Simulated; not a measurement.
System: LaH₃, space group I4/mmm (No. 139).

Structure:
```
H La
1.0
    -1.97417    1.97417    2.83726
     1.97417   -1.97417    2.83726
     1.97417    1.97417   -2.83726
H La
3 1
Cartesian
  0.0000 1.9742 1.4186
  1.9742 0.0000 1.4186
  0.0000 0.0000 2.8373
  0.0000 0.0000 0.0000
```

One of the inputs:
```
crystal:
  lattice:
    - [-1.9741726214, 1.9741726214, 2.8372554063]
    - [1.9741726214, -1.9741726214, 2.8372554063]
    - [1.9741726214, 1.9741726214, -2.8372554063]
  atoms:
    - { symbol: H, position: [0.75, 0.25, 0.5] }
    - { symbol: H, position: [0.25, 0.75, 0.5] }
    - { symbol: H, position: [0.5, 0.5, 0.0] }
    - { symbol: La, position: [0.0, 0.0, 0.0] }
basis:
  ecutwfc: 420
  ecutrho_ratio: 4
kpoints:
  mp_grid: { grid: [8, 8, 8] }
hamiltonian:
  xc: rpbe
scf:
  occupations: { method: gaussian, width: 0.05 }
output:
  forces: true
  stress: true
  eigenvalues: true
relax:
  f_tol: 0.01
  max_steps: 40
  cell: { stress_tol: 0.1, fix: [volume] }
```

Launched with:
```bash
dft run input.yaml --threads 4 --pin off --max-ram 6144MiB --backend cpu --events-out ev --progress --plain --runs-dir out
```

How it was computed, with an electronic-structure code: plane-wave density functional theory, PAW datasets, Gaussian smearing 0.05 eV: equation of state, the given zero-pressure cell scaled in volume with shape and atoms relaxed (as far as symmetry leaves them free). Level: RPBE, no spin polarisation. The state reached is without moments.

- exact exchange fraction: 0
- fraction rule: fixed
- exchange screening: 0 1/Å
- wave cutoff: 420 eV
- k mesh: 8×8×8

V(given) is 11.06 Å³/atom.

What does the calculation give for the energy above the given cell and pressure against V/V(given)? The V/V(given) takes the values 0.96, 0.98, 1.00, 1.02, 1.04.

The energy above the given cell is 4.28 meV/atom at V/V(given) 0.96 and 3.81 meV/atom at 1.04; the lowest computed point is at V/V(given) 1.00 (0.00 meV/atom), and no other minimum shows. The pressure falls from 3.22 GPa at V/V(given) 0.96 to −2.66 GPa at 1.04, and changes sign near 1.00. The bulk modulus is 73 GPa. The bulk modulus pressure slope is 3.79.

```
V/V(given)  energy above the given cell (meV/atom)  pressure (GPa)
      0.96                                    4.28            3.22
      0.98                                    1.03            1.53
      1.00                                    0.00           -0.01
      1.02                                    0.99           -1.40
      1.04                                    3.81           -2.66
```

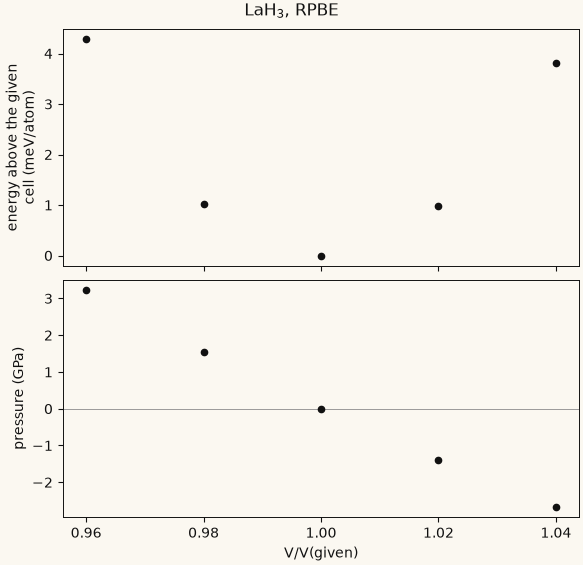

Note: no spin-orbit coupling, which matters for these elements.

Run times: 5 of the runs behind this (RPBE fixed-volume relaxation; inputs of 4 atoms) took 1.4 s of wall time each, on 4 threads of Arm Neoverse V1. The hosts were shared, and the program was a development build.
